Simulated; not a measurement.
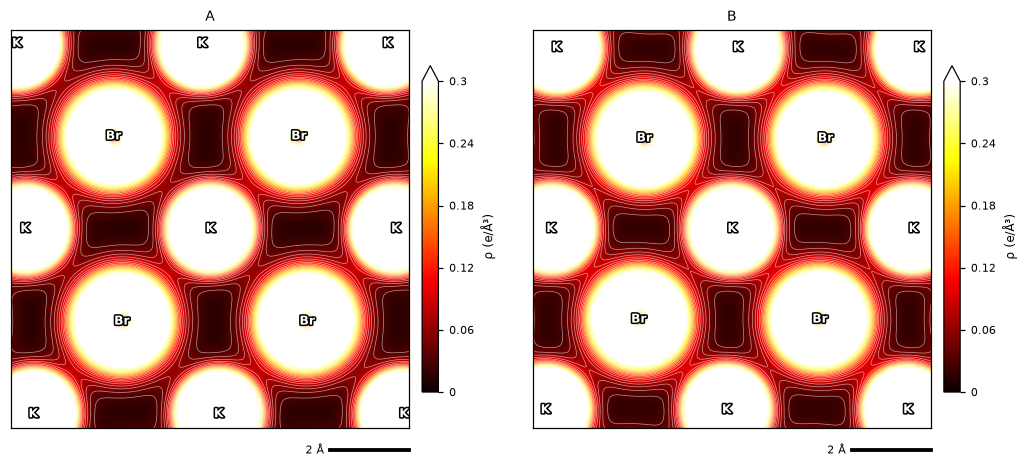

KBr. The valence electron density of two cells that differ in size and shape, on the (101) plane of each (indices in the axes of the calculation cell), at one length scale and on one colour scale: A has 37.3 Å³ an atom and B 33.6.

Space group I4/mmm.

Computed with an electronic-structure code, DFT PBE, scalar-relativistic, plane waves, PAW.

In a PAW calculation such maps are meaningful between the atoms, not at the nuclei.

What does the compression do to the bonding and the properties?

From the larger cell to the smaller, the shortest K–Br contact goes from 3.24 to 3.19 Å, and the density at its midpoint from 0.1 to 0.11 e/Å³; the pressure goes from 0.2 to 2.1 GPa; the Kohn–Sham gap goes from 4.3 eV to 4.6 eV.

Run times: of two timed runs behind this (PBE single point; inputs of 2 atoms), the shorter took 2.1 s of wall time and the longer 2.4 s, on one thread of Arm Neoverse V1. The hosts were shared with other jobs. The program was a development build.
